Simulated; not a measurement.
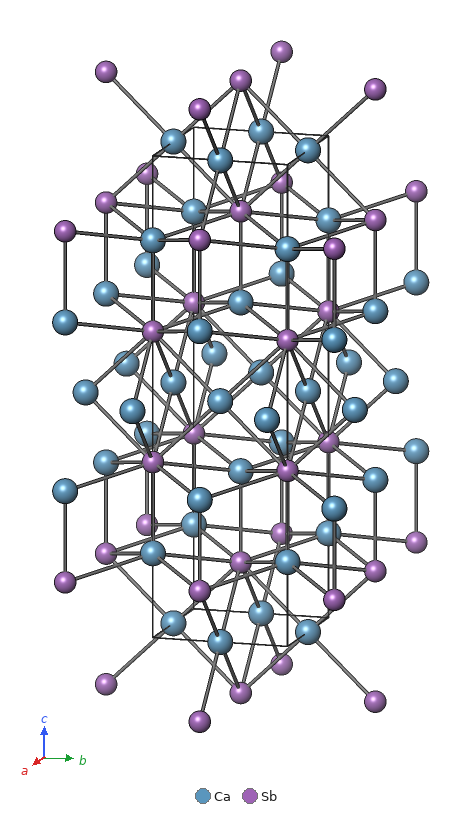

A ball-and-stick rendering, viewed slightly off an axis. The frame is the conventional unit cell; atoms at its boundary are shown with their periodic copies. Periodic images bonded to atoms of the box are shown as well.

Ca$_{2}$Sb, space group I4/mmm (No. 139), a = 4.777 Å, b = 4.777 Å, c = 16.743 Å, α = 90.00°, β = 90.00°, γ = 90.00°. The initial geometry was a structure as deposited in the Crystallography Open Database. Earlier steps of the study may have refined or changed the cell and positions. It went into a calculation with the program.

This one geometry was computed with an electronic-structure code (DFT, plane waves, PAW) at three levels of theory: PBEsol, PBE and r2SCAN.

**Which level gives the highest pressure at this volume, and what does that say about its equilibrium volume?**

Highest: PBE (0.0 GPa) and r2SCAN (-0.3 GPa), which points to the largest equilibrium volume. Lowest, with the smallest volume: PBEsol (-1.5 GPa). Levels within 0.5 GPa of each other can't be told apart.

**How does the band gap change with the level of theory?**

PBEsol: a metal; PBE: a metal; r2SCAN: a gap of 0.11 eV, indirect.

**Collect the results in a table.**

| level | cutoff (eV) | k-mesh of the run's cell | gap (eV) | pressure (GPa) |
| --- | --- | --- | --- | --- |
| PBEsol | 420 | 10×10×10 | metal | -1.5 |
| PBE | 420 | 10×10×10 | metal | 0.0 |
| r2SCAN | 500 | 10×10×10 | 0.11 | -0.3 |

Gaps are taken on the k-mesh, the band path or extra points of each run.

Wall-clock times with 6 atoms in the input: PBEsol single point, 4 min; PBE single point, 4.5 min; r2SCAN single point, 6.8 min. They ran on one thread of Intel Xeon 6975P-C (Granite Rapids). Launch command: `dft run input.yaml --threads 1 --pin off --max-ram 2560MiB --backend cpu --events-out ev --progress --plain --runs-dir out`. Each time covers all that its run computed. The hosts were shared, so the times are rough. The program was a development build.
